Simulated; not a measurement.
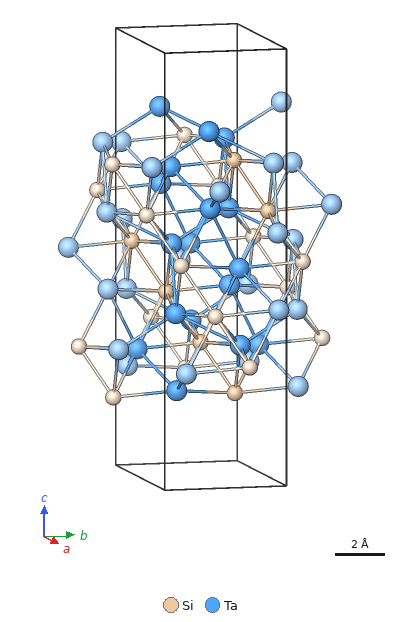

**Figure 1.** The structure as given in the input (ball-and-stick view of the cell of the calculation, with the vacuum cut short, seen slightly off an axis; neighbours outside the cell are drawn fainter). An atom can appear more than once, as a periodic image.

# Ta2Si: single-point calculation (part 1 of 2)

System: Ta2Si (slab, 18 atoms in the cell).
Method: DFT PBE, scalar-relativistic, plane waves, PAW, no spin polarisation.

The structure derives from a Materials Project entry. It belongs to a series of runs on one base structure; here: (1 0 1) slab cut from the bulk. Figures and captions count atoms from 1; the log counts them from 0 in places.

### Log
```
Engine: dft, x86_64-unknown-linux-gnu
Pseudopotentials: kind: paw
Pseudopotential: Si, paw, valence charge 4, recommended cutoff 420 eV (normal), Si.paw
Pseudopotential: Ta, paw, valence charge 13, recommended cutoff 420 eV (normal), Ta.paw
Functional definition: PBE
  parameter kappa = 0.804
  parameter beta = 0.06672455060314922
  exchange = pbe_x(kappa = kappa, mu = beta*pi^2/3)
  correlation = pbe_c(beta = beta)
Crystal: 18 atoms, lattice volume = 656.001 Å³
Basis set: ecut = 420 eV, 12895 PW (Γ), exchange–correlation on 72×72×360 points (8 copies of the dense FFT grid, shifted against one another)
Bands: 108, of which v1, the nominal top of the filled ones, is band 90 counted from 1 (89 counted from 0)
Symmetry: 1 space group operations
Space group: P1 (ITA 1), of the structure as read, at distance tolerance 8.7e-5 Å
k-points: 25 of 49 (time reversal used)
Non-local potential: Si, projectors of the file, l = 0: 2, l = 1: 2, l = 2: 2
Non-local potential: Ta, projectors of the file, l = 0: 3, l = 1: 2, l = 2: 2, l = 3: 1
PAW form: soft (Blöchl's): semilocal exchange-correlation on the pseudo side does not see the compensation charge
PAW one-centre angular grid: Si, 110 points (default); XC on 64 Gauss nodes
PAW one-centre angular grid: Ta, 590 points (default); XC on 64 Gauss nodes
Initial density: superposition of atomic densities (neutral atoms: chi_scale 0, normalization atom), corrected by the library's trained network
Initial wavefunctions: pseudopotential atomic-orbital guess
Functional: x = pbe(κ = 0.804, μ = 0.2195149727645171), c = pbe(β = 0.06672455060314922)
SCF iter   1: F=—  HF=-123001.701574 eV  |F-HF|=—  |Δ(HF+E_count)|=         —  Δρ=4.90e-3  dr2=9.74e-1  ethr=1.77e-3  p=0.125 e·Å  D=3.44e-2 V/Å  ΔV_dip=-0.91 eV  dr2_dipole=8.35e-2  V_vac-E_F(+/−)=3.43/4.34 eV  ⟨swp⟩=10.0  Hψ=14134  notcnv=0
efield: sawtooth ramp at fractional position 0.9800 (placed from the atoms, in the widest stretch of the axis that holds none; the zero of the levels goes with the place), width 0.0400; the density the first Hamiltonian is built on has a dipole p = 0.125 e·Å; the dipole correction subtracts the counter field D = 3.44e-2 V/Å, which shifts the + side's vacuum level by -0.91 eV against the − side's; the planar-averaged density in the ramp window peaks in size at 4.3e-5 e/Å³
preconditioner: auto → LDOS  [metal: Δε(μ)=0.007 eV  Ē_g=4.643 eV  σ=0.100 eV  W_gap=0.04  n_scr=118 (ndim 8)  ℏωp=13.3 eV  f_vac=0.462  D(μ)=13.07/eV (n_scr^D=76)  β→1.0]
SCF iter   2: F=—  HF=-123001.664859 eV  |F-HF|=—  |Δ(HF+E_count)|=   3.67e-2  Δρ=2.01e-3  dr2=9.71e-2  ethr=5.41e-4  p=0.139 e·Å  D=3.85e-2 V/Å  ΔV_dip=-1.02 eV  dr2_dipole=2.65e-2  V_vac-E_F(+/−)=3.16/4.17 eV  ⟨swp⟩=2.0  Hψ=3272  notcnv=0  defer=131
SCF iter   3: F=—  HF=-123001.661692 eV  |F-HF|=—  |Δ(HF+E_count)|=   3.17e-3  Δρ=5.78e-4  dr2=1.15e-2  ethr=5.40e-5  p=0.142 e·Å  D=3.93e-2 V/Å  ΔV_dip=-1.04 eV  dr2_dipole=3.74e-3  V_vac-E_F(+/−)=3.14/4.18 eV  ⟨swp⟩=2.0  Hψ=3265  notcnv=0  defer=131
SCF iter   4: F=—  HF=-123001.661679 eV  |F-HF|=—  |Δ(HF+E_count)|=   1.31e-5  Δρ=2.01e-4  dr2=1.41e-3  ethr=6.40e-6  p=0.145 e·Å  D=4.01e-2 V/Å  ΔV_dip=-1.06 eV  dr2_dipole=2.77e-4  V_vac-E_F(+/−)=3.10/4.16 eV  ⟨swp⟩=2.0  Hψ=3377  notcnv=0  defer=131
SCF iter   5: F=—  HF=-123001.661731 eV  |F-HF|=—  |Δ(HF+E_count)|=   5.20e-5  Δρ=1.10e-4  dr2=3.84e-4  ethr=7.86e-7  p=0.147 e·Å  D=4.05e-2 V/Å  ΔV_dip=-1.07 eV  dr2_dipole=6.18e-5  V_vac-E_F(+/−)=3.08/4.15 eV  ⟨swp⟩=2.1  Hψ=3343  notcnv=0  defer=131
SCF iter   6: F=—  HF=-123001.661718 eV  |F-HF|=—  |Δ(HF+E_count)|=   1.25e-5  Δρ=2.86e-5  dr2=1.80e-5  ethr=2.14e-7  p=0.148 e·Å  D=4.08e-2 V/Å  ΔV_dip=-1.08 eV  dr2_dipole=3.54e-6  V_vac-E_F(+/−)=3.07/4.15 eV  ⟨swp⟩=2.0  Hψ=3293  notcnv=0  defer=131
SCF iter   7: F=—  HF=-123001.661851 eV  |F-HF|=—  |Δ(HF+E_count)|=   1.33e-4  Δρ=8.58e-6  dr2=9.71e-7  ethr=1.00e-8  p=0.148 e·Å  D=4.09e-2 V/Å  ΔV_dip=-1.08 eV  dr2_dipole=2.09e-9  V_vac-E_F(+/−)=3.07/4.15 eV  ⟨swp⟩=2.9  Hψ=3859  notcnv=0  defer=37
SCF iter   8: F=-123001.661852 eV  HF=-123001.661852 eV  |F-HF|=4.68e-8  |Δ(HF+E_count)|=   5.99e-7  Δρ=2.58e-6  dr2=8.52e-8  ethr=5.56e-11  p=0.148 e·Å  D=4.09e-2 V/Å  ΔV_dip=-1.08 eV  dr2_dipole=1.92e-10  V_vac-E_F(+/−)=3.07/4.15 eV  ⟨swp⟩=28.3  Hψ=28042  notcnv=0
SCF 1 converged in 8 iterations: F = -123001.661852 eV  dr2 = 8.52e-8
  greatest PAW one-centre occupation: 0.999 electrons in one spin orbital (limit 2), on the Ta atom at site 5 (counted from 0), in its partial waves of l = 0
```

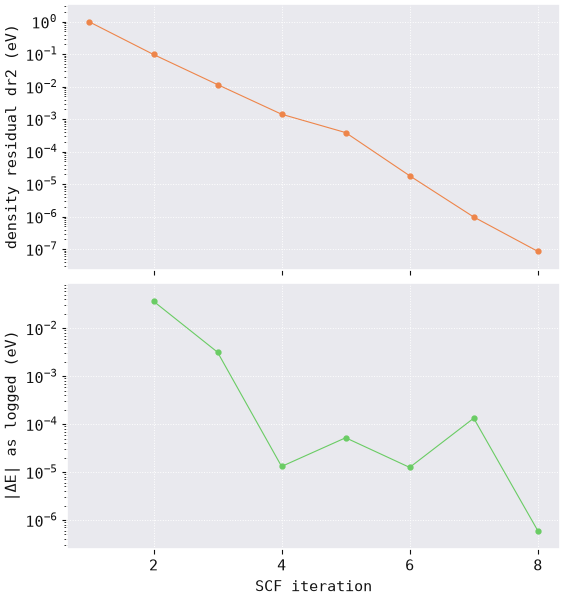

**Figure 2.** Convergence of the self-consistent field: density residual dr2 and size of the energy change against the SCF iteration. The residual falls at every step.

```
WARN: The output density's exchange-correlation potential varies sharply where the density is thin. Do not read a vacuum level from v_tot or v_xc, or from such a field of the output density. On a cell that repeats whose density bears no net charge and no dipole along the vacuum's axis use v_es (v_loc + v_h of the components); under efield.dipole_correction with no amplitude use v_es + v_field, which holds any external_charges[].barrier, or the levels of the report's work_function block, which leave it out; under a non-zero efield.amplitude the vacuum is tilted and has no level; on a cell that repeats and bears such a dipole with no correction it is tilted too, and efield.dipole_correction with no amplitude gives each side of its ramp a level where efield: is served; in a cell that repeats whose density bears a net charge (total_charge, or a fill off its count) it is curved and has none; of a slab under crystal.periodic whose density bears no net charge use v_es, which has a level on each side, short of where the two are joined; of another it falls or rises all the way out and has none; of a slab beside external_charges read slab_vacuum_level instead, which it has where they leave it neutral. The grid or the basis barely resolves most such structure, and the values can differ between equally converged runs; as a rule a tighter scf.convergence.dr2_threshold does not remove it. Where the density itself ripples (under the LDA too) a higher basis.ecutwfc lessens it. The files hold the spikes' plane waves up to the density's cutoff. Files: v_tot_of_output_density and the like, and their columns of v_z.tsv (output.write_potential); v_xc_of_output_density and the like, and their columns of v_comp_z.tsv (output.write_potential_components). Measured: with its Gaussian average of σ = 0.25 Å subtracted twice, the exchange-correlation potential is over 0.1 eV at 356 of the grid points where the equally averaged density (valence and model cores) is under 1e-3 e/Å³, and 0.418 eV at the most among them, at an averaged density of 4.8e-8 e/Å³. The input density's (outcome.potential() and, of a run that writes arrays, v_tot and v_xc) is over 0.1 eV, so measured, at 109 points of its own thin density, 0.136 eV at the most. See output.write_potential in the manual, Limitations
SCF converged after 8 iterations
Free energy (F): -123001.661852 eV
Harris-Foulkes:  -123001.661852 eV  (|F-HF|=4.68e-8)
Internal energy: -123001.594851 eV  (E = F + TS)
E sigma→0 (E₀):  -123001.628352 eV
Entropy (-TS):   -0.067000 eV (-3.722 meV/atom)
Fermi energy:    5.738216 eV
Dipole field:    D = 0.040908 V/Å  (p = 0.148302 e·Å, saw-weighted, corrected)
Work function:   Φ+ = 3.0667 eV   Φ− = 4.1485 eV
Levels:          The Fermi level and band energies are counted from a zero that moves with the ramp; work functions are not
--- Per-component energies (eV) ---
  E_band       = -3361.692232
  E_kinetic    = 4624.991991
  E_local      = -164988.937100  (includes V_loc(G=0)·N_el)
  E_nonlocal   = 323.773997
  E_hartree    = 80385.770967
  E_xc         = -2950.184384
  E_vxc        = -2725.528628  (∫ρ·V_xc dr)
  E_paw        = -103833.253867  (= ΣΔE_a)
  E_vpaw       = -1367.227395  (= ΣTr[D̂ρ^β])
  E_aug_tail   = 0.001790  (compensation charges beyond the density's cutoff)
  E_efield     = 0.003033  (sawtooth field / dipole correction)
  E_vefield    = -0.283472  (∫n·V_field dr)
  E_ewald      = 63436.238722
  E_smearing   = -0.067000  (= −TS)
  E_closure    = -0.000000  (closes the sum)
  Σ components = -123001.661852   (vs F -123001.661852, Δ=0.00e0)
--- Forces (eV/Å), atoms counted from 1 ---
  atom   1  Si     0.03427243    -0.18695401    -0.45406671
  atom   2  Ta     0.09648432    -0.29485149     1.88435546
  atom   3  Ta    -0.41463188     0.45486455     0.35954271
  atom   4  Si    -0.37148505     0.08085575    -1.04202969
  atom   5  Ta     0.39409080     0.17002160    -0.63857049
  atom   6  Ta    -0.11448224    -0.19482230    -0.05343402
  atom   7  Si     0.02048049    -0.05878957    -0.04853446
  atom   8  Ta     0.28388715    -0.01906893    -0.08440387
  atom   9  Ta     0.06744775    -0.02050539    -0.17165460
  atom  10  Si    -0.00102082     0.01269524    -0.02214332
  atom  11  Ta    -0.01451287     0.01395129     0.29937816
  atom  12  Ta    -0.05279953    -0.26038474     0.09373370
  atom  13  Si    -0.04846902    -0.05020741     0.23430137
  atom  14  Ta     0.35960453    -0.06680886    -0.13229290
  atom  15  Ta    -0.24165653     0.63895216     1.61724762
  atom  16  Si     0.03307725    -0.22378417     1.13344101
  atom  17  Ta    -0.38368145     0.25495701    -0.07671085
  atom  18  Ta     0.35337422    -0.25013316    -2.89804049
  max |Σ_I F_I| component: 1.19e-4 eV/Å
--- Stress (GPa, compression-positive) ---
       -2.515498      -0.295273       0.255821
       -0.295273      -3.341343       0.223221
        0.255821       0.223221      -2.021638
  P = ⅓ Tr σ = -2.6262 GPa (-26.262 kbar)
--- Band table (eV; the first three rows and the last of 25) ---
  k-point 0: bands = ["-62.6791", "-62.3622", "-62.2334", "-62.1220", "-62.1003", "-62.0731", "-62.0548", "-62.0508", "-62.0294", "-62.0159", "-62.0080", "-61.9007", "-29.3448", "-29.1746", "-29.0853", "-29.0522", "-28.8881", "-28.8777", "-28.8586", "-28.8380", "-28.8157", "-28.7930", "-28.7822", "-28.7666", "-28.7539", "-28.7341", "-28.7196", "-28.7016", "-28.6927", "-28.6853", "-28.6744", "-28.6586", "-28.6256", "-28.6176", "-28.5889", "-28.5795", "-28.5361", "-28.4972", "-28.4505", "-28.4119", "-28.3799", "-28.3639", "-28.2936", "-28.2792", "-28.2382", "-28.2210", "-28.2146", "-28.1797", "-5.9051", "-5.0748", "-3.9924", "-2.9115", "-2.0053", "-1.2692", "0.5436", "0.6399", "1.0399", "1.1987", "1.2670", "1.3558", "1.6528", "1.9080", "2.0601", "2.2827", "2.4186", "2.5210", "2.8568", "3.0346", "3.2204", "3.2853", "3.3698", "3.3865", "3.4026", "3.5639", "3.6641", "3.7125", "3.9581", "3.9754", "4.1701", "4.2217", "4.4113", "4.4876", "4.5927", "4.7653", "4.8739", "5.0267", "5.2667", "5.3763", "5.5402", "5.6570", "5.9321", "6.0666", "6.1503", "6.3592", "6.5545", "6.7671", "6.9005", "6.9654", "7.0443", "7.1620", "7.2580", "7.3224", "7.3801", "7.5208", "7.6493", "7.7584", "7.8600", "8.0118"]
```

The PBE single point behind this (18 atoms in its input) took 4.4 min of wall time on 2 threads of Intel Xeon at 2.5 GHz (Skylake/Cascade Lake), with a peak memory of 1.9 GiB. Launch command: `dft run input.yaml --threads 2 --pin off --max-ram 5120MiB --backend cpu --events-out ev --progress --plain --runs-dir out`. The host was shared with other jobs. The program was a development build.
